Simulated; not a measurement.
System: corundum-type In2O3, space group R-3c (No. 167), 10 atoms in the primitive cell.

Space group R-3c:H (No. 167). a = 5.487 Å, b = 5.487 Å, c = 14.510 Å, α = 90.00°, β = 90.00°, γ = 120.00°
```csv
atom,site,symmetry,x,y,z
In,12c,3.,0.6667,0.3333,0.1906
O,18e,.2,0.9647,0.6313,0.0833
```

Method: r2SCAN, built-in PAW, spin-orbit coupling, no magnetisation, 6×6×6 k mesh, 500 eV cutoff, Fermi-Dirac smearing of 0.05 eV.

What does the calculation give for the electronic structure? The path is Γ–L–B1|B–Z–Γ–X|Q–F–P1–Z|L–P.

The bands leave a gap. The gap along this path is 1.89 eV, from the valence-band top between Γ and X to the conduction-band bottom at Γ; the smallest direct gap, at Γ, is only slightly larger at 1.90 eV. At Γ the top valence band lies only 0.02 eV lower. The direct gaps are 5.68 eV at L, 1.90 eV at Γ and 5.22 eV at Z. Within the window shown, the tallest peak of the filled states lies 0.4 eV under the valence-band top, at about 12 states per eV and cell.

The PAW data sets were made with another functional. LDA, GGA and most meta-GGA functionals understate gaps. The usual form of In2O3 is bixbyite. In reduced coordinates of the cell that was run, L is (0.5, 0, 0), B1 is (0.5, 0.238, −0.238), B is (0.762, 0.5, 0.238), Z is (0.5, 0.5, 0.5), X is (0.369, 0, −0.369), Q is (0.631, 0.369, 0), F is (0.5, 0.5, 0), P1 is (0.631, 0.631, 0.238) and P is (0.762, 0.369, 0.369).

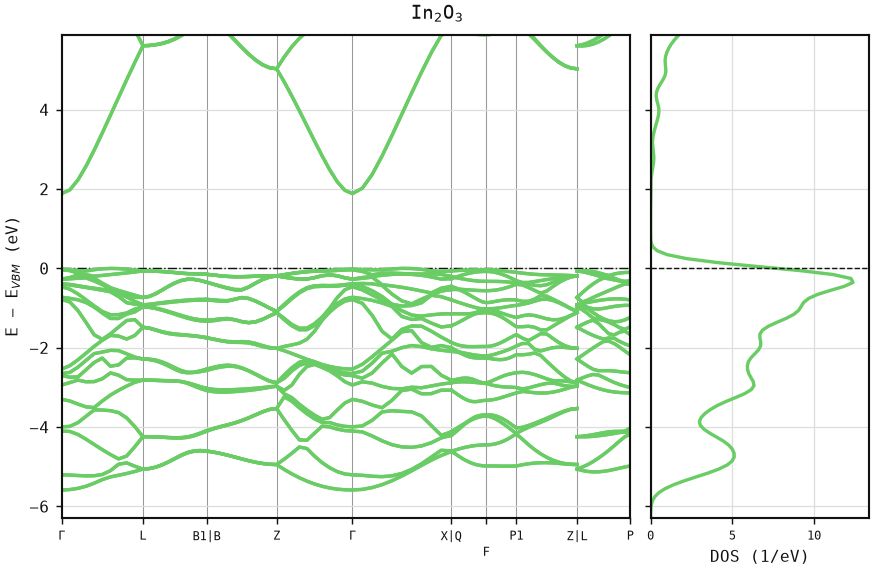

Band structure and density of states. Energies are counted from the top of the valence band. The DOS curve is built from the levels of the k mesh with Gaussians 0.55 eV wide, which also blur the band edges; ripples of that width can come from the mesh.

The r2SCAN band structure with spin-orbit coupling behind this (10 atoms in its input) needed 3.7 min of wall time on 4 threads of Arm Neoverse V2. Launch command: `dft run input.yaml --threads 4 --pin off --max-ram 11264MiB --backend cpu --events-out ev --progress --plain --runs-dir out`. The host was shared, so the time is rough. The program was a development build.
